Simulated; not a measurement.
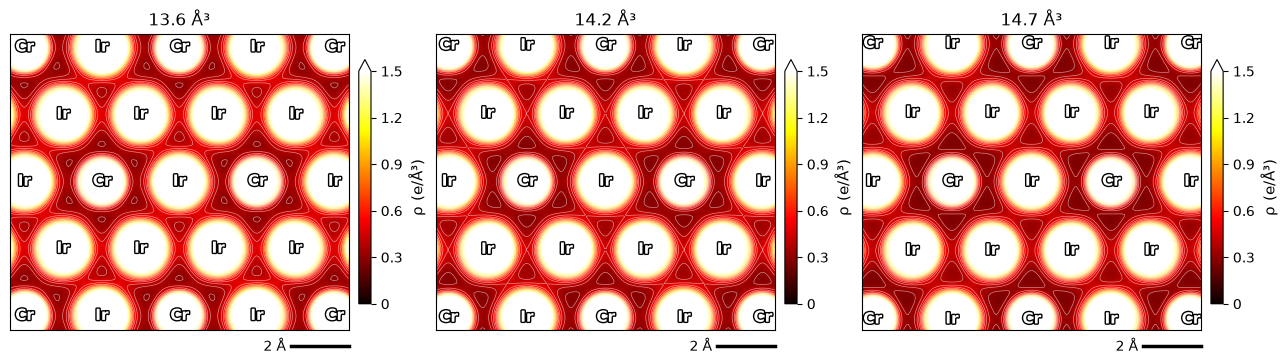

CrIr₃. The valence charge density (pseudo) of cells scaled evenly to different volumes (given per atom above each panel), on the (111) plane of each (indices in the axes of the cell below), at one length scale and on one colour scale.

A structure from a database of computed crystals, not necessarily the ambient phase; the program warned that a starting moment wasn't kept; spin-polarised.

The calculation used Kohn-Sham DFT of a periodic cell, PBE, built-in PAW.

The density is the valence pseudo-density of a PAW calculation; it isn't the true density close to the nuclei.

The largest cell:

```
CELL_PARAMETERS angstrom
3.88894 0.00000 0.00000
0.00000 3.88894 0.00000
0.00000 0.00000 3.88894
ATOMIC_POSITIONS crystal
Ir 0.50000 0.00000 0.50000
Ir 0.50000 0.50000 0.00000
Ir 0.00000 0.50000 0.50000
Cr 0.00000 0.00000 0.00000
```

| volume (Å³/atom) | Ir–Ir contact in the plane (Å) | ρ at its midpoint (e/Å³) | pressure (GPa) | largest moment (μB) | 
| --- | --- | --- | --- | --- |
| 13.59 | 2.679 | 0.477 | 8.0 | 1.64 | 
| 13.87 | 2.697 | ? | ? | ? | 
| 14.15 | 2.715 | 0.449 | −4.6 | 1.78 | 
| 14.70 | 2.750 | 0.423 | −14.5 | 1.92 | 

Question: What values belong in the row with question marks?

Answer: Over the known rows ln ρ falls by 1.69 per Å of Ir–Ir distance (a least-squares line), which gives 0.463 e/Å³ at 2.697 Å; the calculation gives 0.463 e/Å³. For the pressure, a straight line in volume between the neighbouring rows gives 1.7 GPa; the calculation gives 1.3, lower because pressure rises ever faster on compression. For the largest moment, a straight line in volume between the neighbouring rows gives 1.71 μB; the calculation gives 1.70.

Run times: 4 timed runs behind this (PBE single point; inputs of 4 atoms) took 4.4 to 4.7 s of wall time each, on 2 threads of Arm Neoverse V2. Launch command: `dft run input.yaml --threads 2 --pin off --max-ram 5120MiB --backend cpu --events-out ev --progress --plain --runs-dir out`. The hosts were shared with other jobs. The program was a development build.
